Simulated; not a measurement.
# TiOF2 (P4/mmm): convergence test of the k-point mesh, by script

How fine a k-point mesh does TiOF2 (P4/mmm) need? The task is a convergence test of the k-point mesh, for TiOF2 (P4/mmm).

Program: an electronic-structure code through its Python package. Level of theory: DFT RPBE, plane waves, norm-conserving potentials. These are calculated values, not measurements.

## Step 1: The structure

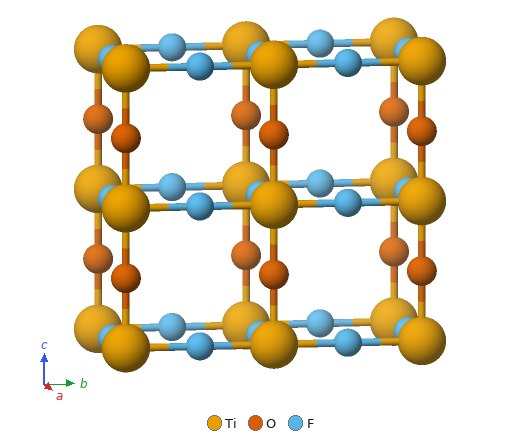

The starting structure, viewed slightly off an axis; titanium amber, oxygen orange, fluorine blue. 1×2×2 cells are drawn. Atoms on cell faces are repeated.

No structure file is read: the coordinates are typed or built in the script.

## Step 2: The code

The input, kconv.py:

```python
# -*- coding: utf-8 -*-
"""k-point test for TiOF2."""

import warnings

import dft as az

warnings.simplefilter("ignore", az.DeckWarning)

lattice = az.Lattice.of(
    [3.947214, 0.0, 0.0],
    [0.0, 3.947214, 0.0],
    [0.0, 0.0, 3.698384],
)
sites = [
    ("Ti", [0.0, 0.0, 0.0]),
    ("O", [0.0, 0.0, 0.5]),
    ("F", [0.5, 0.0, 0.0]),
    ("F", [0.0, 0.5, 0.0]),
]
tiof2 = az.Crystal(lattice=lattice)
for symbol, position in sites:
    tiof2 = tiof2.atom(symbol, position)

calculation = (
    tiof2.calculation()
    .functional("rpbe")
    .occupations(az.OccupationsMethod.FIXED)
    .pseudopotentials("nc")
    .scf(max_iterations=60, extra_bands=16)
)

rows = []
for value in [(2, 2, 2), (3, 3, 3), (4, 4, 4), (5, 5, 5), (6, 6, 6), (7, 7, 8)]:
    rep = calculation.kpoints(mesh=value).run(threads=1, pin="off").report
    rows.append((value, rep["free_energy_ev"] / len(rep["lattice"]["sites"]), rep["n_iterations"], rep["n_kpoints"]))

print("        mesh   F/atom (eV)    iterations      k-points")
for row in rows:
    print(f"{str(row[0]):>12s}  {row[1]:12.5f}  {row[2]:12d}  {row[3]:12d}")

# differences from the last row
for row in rows[:-1]:
    shift = 1000 * (row[1] - rows[-1][1])
    print(f"{row[0]}: {shift:+.2f} meV/atom" + ("  (within 5 meV)" if abs(shift) < 5 else ""))
```

## Step 3: The input behind the calls

The package turns the script's settings into the engine's input (first run):

```yaml
crystal:
  lattice:
    - [3.947214, 0.0, 0.0]
    - [0.0, 3.947214, 0.0]
    - [0.0, 0.0, 3.698384]
  atoms:
    - { symbol: Ti, position: [0.0, 0.0, 0.0] }
    - { symbol: O, position: [0.0, 0.0, 0.5] }
    - { symbol: F, position: [0.5, 0.0, 0.0] }
    - { symbol: F, position: [0.0, 0.5, 0.0] }
kpoints:
  mp_grid:
    grid: [2, 2, 2]
hamiltonian:
  xc: rpbe
  pseudopotentials:
    kind: nc
scf:
  max_iter: 60
  n_extra_bands: 16
  occupations:
    method: fixed
```

## Step 4: Running it

Launch:

```
$ python kconv.py
```

Log:

```text
        mesh   F/atom (eV)    iterations      k-points
   (2, 2, 2)    -864.09363            11             6
   (3, 3, 3)    -864.24322            11             6
   (4, 4, 4)    -864.26248            11            18
   (5, 5, 5)    -864.26612            11            18
   (6, 6, 6)    -864.26697            11            40
   (7, 7, 8)    -864.26725            11            50
(2, 2, 2): +173.62 meV/atom
(3, 3, 3): +24.02 meV/atom
(4, 4, 4): +4.76 meV/atom  (within 5 meV)
(5, 5, 5): +1.12 meV/atom  (within 5 meV)
(6, 6, 6): +0.28 meV/atom  (within 5 meV)
```

It took 100 s on 1 thread, shared host.

## Step 5: What changed from run to run

The engine's inputs for some of the other runs:

Run 3, against run 1:

```diff
@@ -13 +13 @@
-    grid: [2, 2, 2]
+    grid: [4, 4, 4]
```

Run 5, against run 1:

```diff
@@ -13 +13 @@
-    grid: [2, 2, 2]
+    grid: [6, 6, 6]
```

Run 6, against run 1:

```diff
@@ -13 +13 @@
-    grid: [2, 2, 2]
+    grid: [7, 7, 8]
```

Lines on the test bed's own set-up are left out of the output.

A comment line of the script is reworded here; the code is as run.

## Step 6: The engine's runs

From the records of these 6 runs:

```tsv
run	k mesh	energy from run 6 (meV/atom)	gap on the mesh (eV)	SCF cycles	CPU time (s)
1	[2, 2, 2]	173.62	1.60	11	4.3
2	[3, 3, 3]	24.02	2.06	11	4.6
3	[4, 4, 4]	4.76	2.15	11	13
4	[5, 5, 5]	1.12	2.17	11	13
5	[6, 6, 6]	0.28	2.18	11	28
6	[7, 7, 8]	0.00	2.18	11	35
```

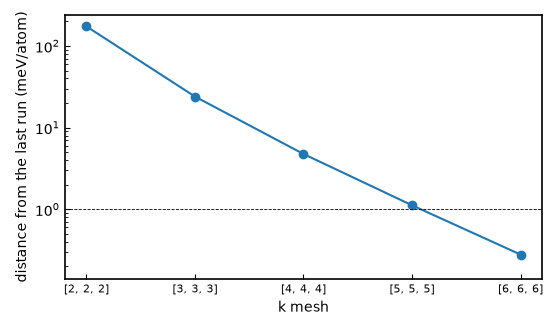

How far each run lies from the last one; the dashed line marks 1 meV/atom.

## Step 7: What came out

| quantity | value |
| --- | --- |
| runs compared | 6 |
| last run but one, from the last | +0.28 meV/atom |
| within 5 meV/atom of the last run from | [4, 4, 4] |

What this shows: From 4×4×4 on it stays within 5 meV an atom of the value at 7×7×8; the first row (2×2×2) is off by 173.6 meV and the last but one by 0.28 meV. The last run costs about 8.3 times the first. Caveats:
- Spin is left out of this run.
- Such functionals run on norm-conserving files made under PBE, which can move pressures by some GPa.
- The structure comes from a database of computed cells and needn't be a stable or known phase.
- Shifts are counted from the finest mesh, which is itself no proven limit.
